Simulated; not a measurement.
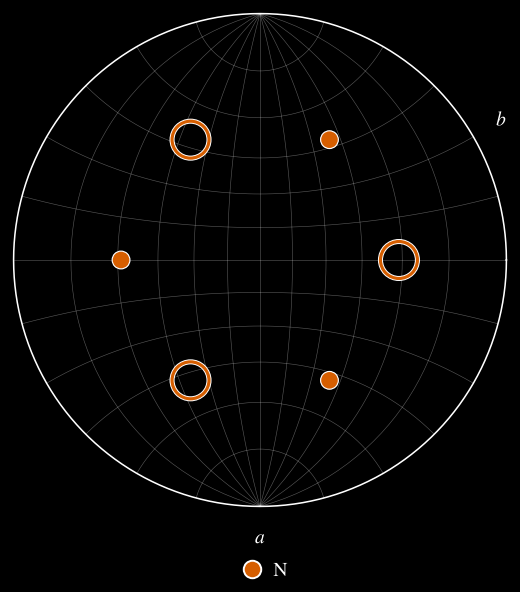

Directions from one hafnium atom at (1/3, 2/3, 1/6) to its bonded neighbours, in stereographic projection down c (filled: above the plane of the page or in it, open: below). Crystal: SrHfN2, the input geometry of an electronic-structure calculation (not necessarily at equilibrium). Geometry calculated from the standardised cell; symmetry tolerance 0.002 Å.

Neighbours are counted up to 2.90 Å for N; other elements are left out.

```cif
data_structure
_symmetry_space_group_name_H-M 'P 1'
_symmetry_Int_Tables_number 1
_cell_length_a 3.3567
_cell_length_b 3.3567
_cell_length_c 17.7661
_cell_angle_alpha 90.000
_cell_angle_beta 90.000
_cell_angle_gamma 120.000
_cell_volume 173.36
loop_
_atom_site_label
_atom_site_type_symbol
_atom_site_fract_x
_atom_site_fract_y
_atom_site_fract_z
_atom_site_occupancy
Sr1 Sr 0.00000 0.00000 0.00000 1
Hf1 Hf 0.33333 0.66667 0.16667 1
N1 N 0.00000 0.00000 0.23263 1
N2 N 0.66667 0.33333 0.10070 1
Sr2 Sr 0.66667 0.33333 0.33333 1
Hf2 Hf 0.00000 0.00000 0.50000 1
N3 N 0.66667 0.33333 0.56597 1
N4 N 0.33333 0.66667 0.43403 1
Sr3 Sr 0.33333 0.66667 0.66667 1
Hf3 Hf 0.66667 0.33333 0.83333 1
N5 N 0.33333 0.66667 0.89930 1
N6 N 0.00000 0.00000 0.76737 1
```

> How many neighbours are there, and at what angles?

6: 6 N at 2.26 Å. Angles between bonds: 84° (6×), 96° (6×), 180° (3×).

> What is the site's symmetry in the crystal?

Point group -3m (D3d), order 12: one threefold axis, three twofold axes, three mirror planes, an inversion centre. In No. 166, R-3m, hexagonal axes this is Wyckoff position 3b.

The PBEsol single point behind this (16 atoms in its input) took 15 s on 4 threads (processor not recorded). Launch command: `dft run input.yaml --threads 4 --pin off --max-ram 5120MiB --backend cpu --events-out ev --progress --plain --runs-dir out`. The program was a development build.
